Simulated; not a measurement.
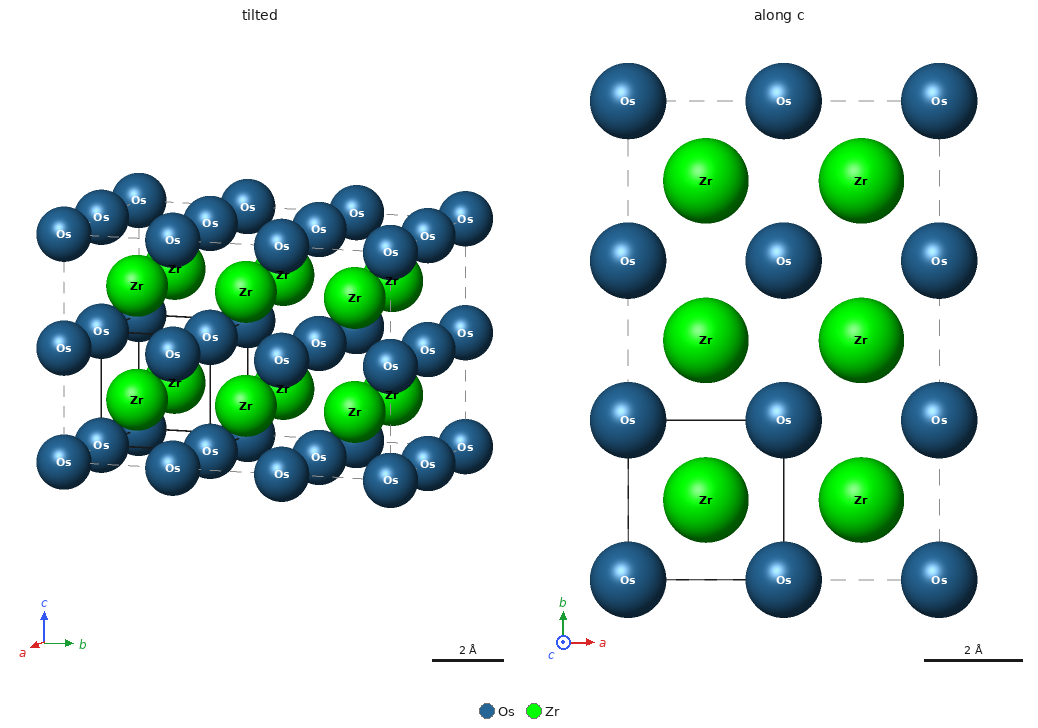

Crystal structure, spheres-only style, seen slightly off an axis and along the c axis. A block of 2×3×2 cells is shown, with one unit cell in solid outline. Cell: a = 3.182 Å, b = 3.264 Å, c = 3.264 Å, α = 90.00°, β = 90.00°, γ = 90.00°.

Summary of the structure:

This is ZrOs. Strictly the space group is P4/mmm (No. 123, within 0.01 Å). It is a distorted form of a primitive cubic structure, space group Pm-3m (No. 221) within 0.25 Å: caesium chloride (CsCl, B2) type. Cell content 1 Zr, 1 Os; Z = 1.

The initial geometry was a structure based on an entry of the Crystallography Open Database. It was relaxed with DFT PBEsol, scalar-relativistic, plane waves, PAW under a constraint or pressure on the cell, so some stress remains.

Timing: the PBEsol cell relaxation behind this (2 atoms in its input) took 43 s of wall time on one thread of Arm Neoverse V2, with a peak memory of 0.51 GiB. The host was shared, and the program was a development build.
